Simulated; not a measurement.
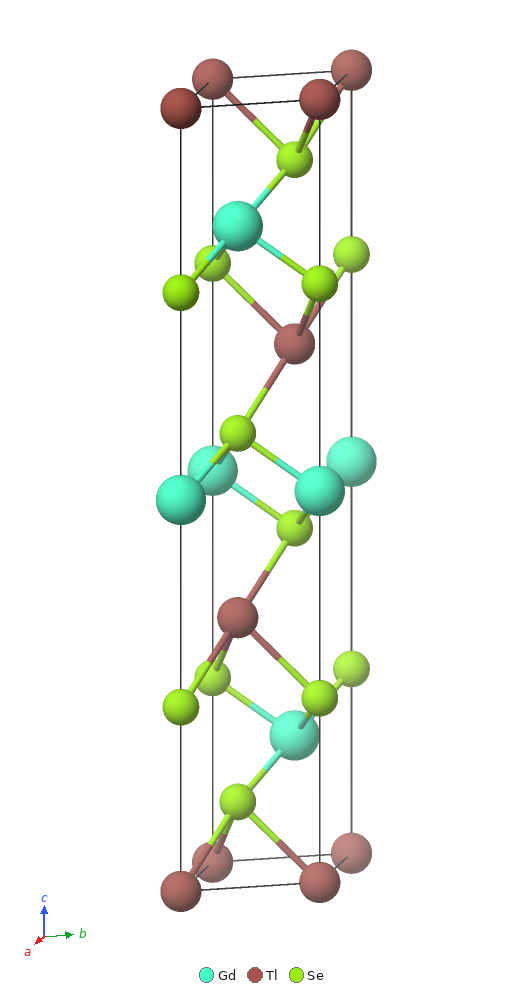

View slightly off an axis, drawn as a ball-and-stick model. The frame is the conventional unit cell; atoms at its boundary are shown with their periodic copies.

What composition does the cell have?

GdTlSe2. The cell holds 3 Gd, 3 Tl, 6 Se, counting shared atoms by their share.

What kind of lattice is this?

Rhombohedral (trigonal R) lattice; the crystal system is trigonal.

Give the space group.

R-3m (No. 166), with Gd on 3b, Tl on 3a and Se on 6c.

Give the prototype.

Α-NaFeO₂ type.

In how many dimensions do the bonds extend?

The bonds build a three-dimensional framework.

The model was built from a structure listed in the Materials Project. Earlier steps of the study, as a rule a relaxation of our own, may have changed the cell and positions, so they can lie some per cent off the listed ones. An electronic-structure calculation with the program was run on it.

The run behind this (4 atoms in its input) needed 24 s on 2 threads of Arm Neoverse V1, with a peak memory of 0.64 GiB. The host was shared, and the program was a development build.
